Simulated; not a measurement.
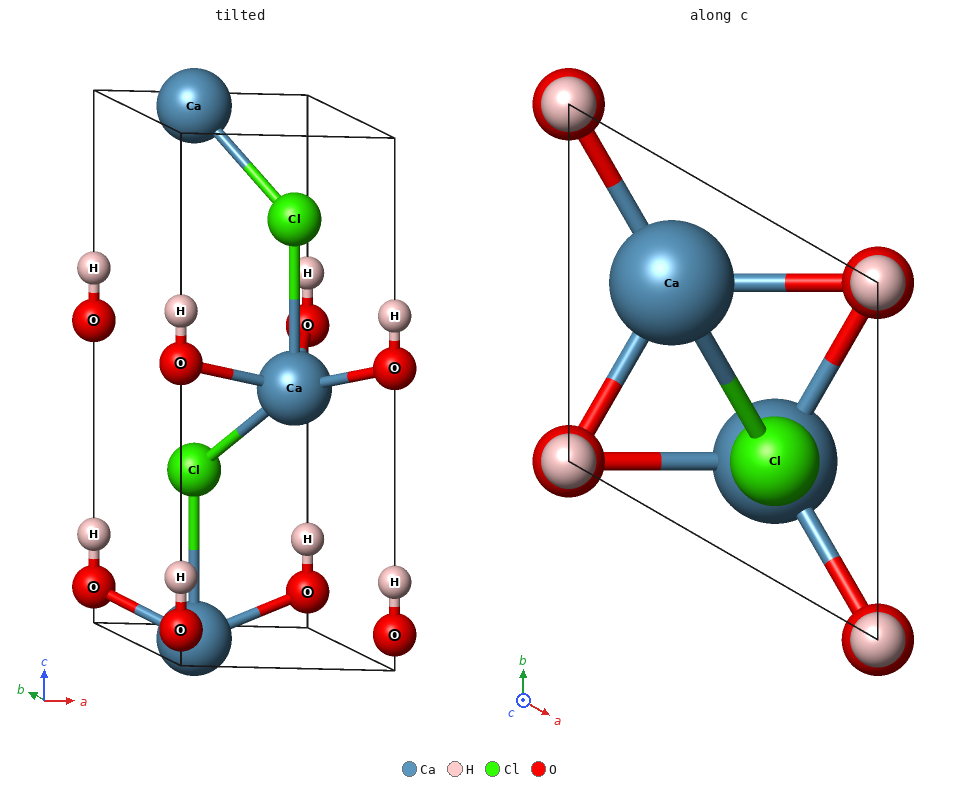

A ball-and-stick rendering, viewed slightly off an axis and along the c axis. One conventional unit cell is framed, with atoms on its boundary repeated.

CaHClO, space group P6_3mc (No. 186), a = 3.864 Å, b = 3.864 Å, c = 9.818 Å, α = 90.00°, β = 90.00°, γ = 120.00°. Origin of the cell: a structure listed in the Materials Project. Earlier steps of the study, as a rule a relaxation of our own, may have changed the cell and positions, so they can lie some per cent off the listed ones. It was run through an electronic-structure code as a DFT input.

This one geometry was computed with an electronic-structure code (DFT, plane waves, PAW) at four levels of theory: HSE06, PBE0, r2SCAN and PBE. It was relaxed beforehand with r2SCAN.

Q: Which level gives the highest pressure at this volume, and what does that say about its equilibrium volume?

A: Highest: PBE (1.7 GPa), which points to the largest equilibrium volume. Lowest, with the smallest volume: HSE06 (0.5 GPa), PBE0 (0.4 GPa) and r2SCAN (0.0 GPa). Levels within 0.5 GPa of each other can't be told apart.

Q: How does the band gap change with the level of theory?

A: PBE: a gap of 5.45 eV, direct; r2SCAN: a gap of 6.12 eV, direct; HSE06: a gap of 6.89 eV, direct; PBE0: a gap of 7.62 eV, direct.

Q: Collect the results in a table.

A:
| level | cutoff (eV) | k-mesh of the run's cell | gap (eV) | pressure (GPa) |
| --- | --- | --- | --- | --- |
| HSE06 | 420 | 6×6×2 | 6.89 | 0.5 |
| PBE0 | 420 | 6×6×2 | 7.62 | 0.4 |
| r2SCAN | 500 | 12×12×4 | 6.12 | 0.0 |
| PBE | 420 | 12×12×4 | 5.45 | 1.7 |

Gaps are taken on the k-mesh, the band path or extra points of each run.

Wall time of the runs with 8 atoms in the input: PBE band structure, 11 s; r2SCAN single point, 14 s; HSE06 single point, 87 s; PBE0 single point, 90 s. They ran on 4 threads of Intel Xeon Platinum 8375C (Ice Lake). Launch command: `dft run input.yaml --threads 4 --pin off --max-ram 5529MiB --backend cpu --events-out ev --progress --plain --runs-dir out`. This isn't a like-for-like benchmark. The hosts were shared, and the program was a development build.
